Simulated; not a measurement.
```
Cr Al N
1.0
    -4.40317   -4.40317    4.40317
     4.40317   -4.40317   -4.40317
     4.40317    4.40317    4.40317
Cr Al N
1 14 16
Direct
  0.99704 0.00000 0.99950
  0.48839 0.74407 0.74190
  0.25964 0.75566 0.99510
  0.00657 0.75619 0.26595
  0.75429 0.00000 0.25772
  0.49777 0.00000 0.49913
  0.00459 0.26075 0.75531
  0.74269 0.49367 0.74203
  0.50127 0.49642 0.00013
  0.24902 0.50633 0.24835
  0.00485 0.50358 0.50371
  0.74384 0.73925 0.49456
  0.74432 0.25593 0.99783
  0.50398 0.24434 0.23944
  0.25039 0.24381 0.50977
  0.24858 0.72846 0.74745
  0.99603 0.76238 0.99480
  0.50241 0.50045 0.74917
  0.25173 0.50306 0.00332
  0.00196 0.49955 0.24872
  0.75428 0.75399 0.25565
  0.50103 0.74787 0.49844
  0.97116 0.00000 0.77229
  0.75316 0.25213 0.75057
  0.52012 0.27154 0.01899
  0.23365 0.23762 0.23243
  0.00029 0.24601 0.50166
  0.74867 0.49694 0.50026
  0.75928 0.00000 0.00263
  0.50562 0.00000 0.24819
  0.25338 0.00000 0.47500
```

Computed without spin polarisation.

Method: DFT PBE, scalar-relativistic, plane waves, PAW.

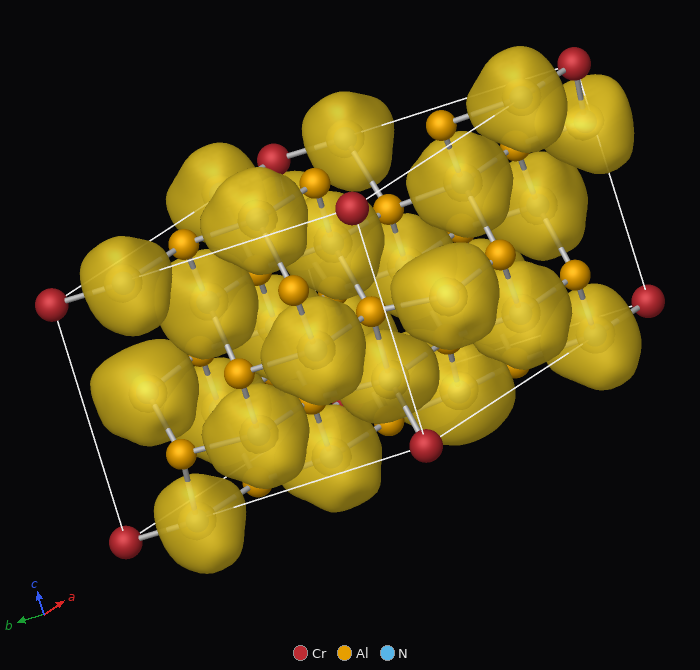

Al$_{14}$CrN$_{16}$ (cell with a defect). Isosurface of the ELF at 0.65 (yellow), seen at an oblique angle. Core shells and regions of very low density are left out. Sticks mark near contacts.

In a PAW calculation such maps are meaningful between the atoms, not at the nuclei.

**Identify the bonds, lone pairs and shells in this picture.**

At this value the surface marks out 16 regions on N in which the atom's valence shell and bonds are merged, counted in one cell of 31 atoms. Regions shared between cells count once. Along the contacts the grid gives the following. Cr–N (1.68 Å): the ELF peaks at about 0.80 in the valence shell of N, 0.5 Å from its nucleus, and is about 0.40 at the midpoint. Al–N (1.80 Å): the ELF peaks at about 0.85 in the valence shell of N, 0.9 Å from its nucleus, and is about 0.85 at the midpoint.

A run of the PBE relaxation behind this (31 atoms in its input) needed 10 s on 4 threads of AMD EPYC 9R45 (Zen 5), with a peak memory of 0.96 GiB. The command was `dft run input.yaml --threads 4 --pin off --max-ram 8192MiB --backend cpu --events-out ev --progress --plain --runs-dir out`. The host was shared, so the time is rough. The program was a development build.
